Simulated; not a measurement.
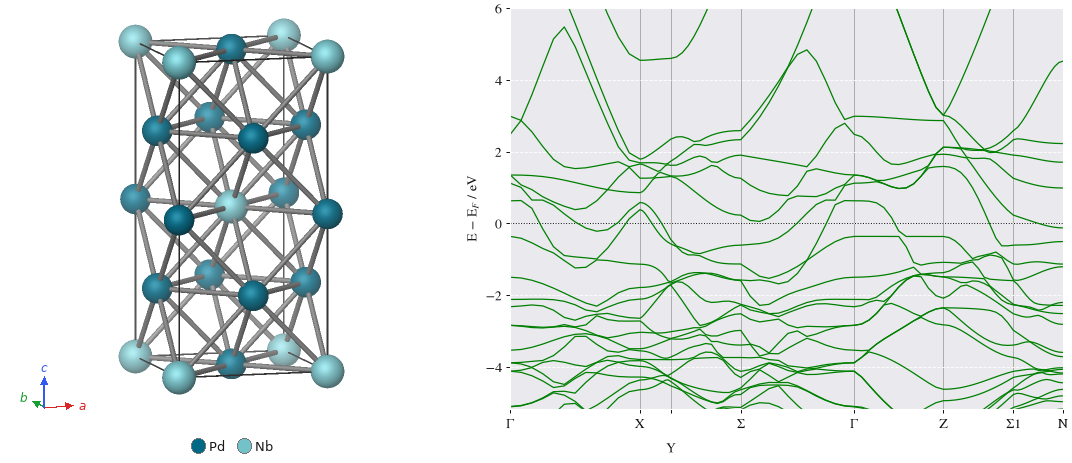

Band structure, beside the structure. Energies are counted from the Fermi level. The path runs straight from each named point to the next.

Structure: NbPd₃, space group I4/mmm (No. 139), 4 atoms in the primitive cell; a = 3.870 Å, c = 7.960 Å (tetragonal axes).

Method: PBEsol, all-electron LAPW, no spin polarisation, no spin-orbit coupling, 10×10×10 k mesh, Fermi-Dirac smearing of 0.05 eV.

**Metal, semiconductor or insulator?**

A metal: bands cross the Fermi level along this path.

**Which levels at Σ1 lie nearest to the Fermi level?**

At Σ1 the nearest levels lie 0.61 eV below and 0.23 eV above the Fermi level.

Bands are joined in order of energy, so crossings between the computed points show as kinks or gaps. In reduced coordinates of the cell that was run, X is (0.5, −0.5, 0), Y is (0.5, −0.5, 0.118), Σ is (0.309, −0.309, 0.309), Z is (0.5, 0.5, −0.5), Σ1 is (0.691, 0.309, −0.309) and N is (0.5, 0, 0).

Timing: the PBEsol band structure behind this (4 atoms in its input) needed 98 s of wall time on 2 threads of Arm Neoverse V2, with a peak memory of 1 GiB. The host was shared, and the program was a development build.
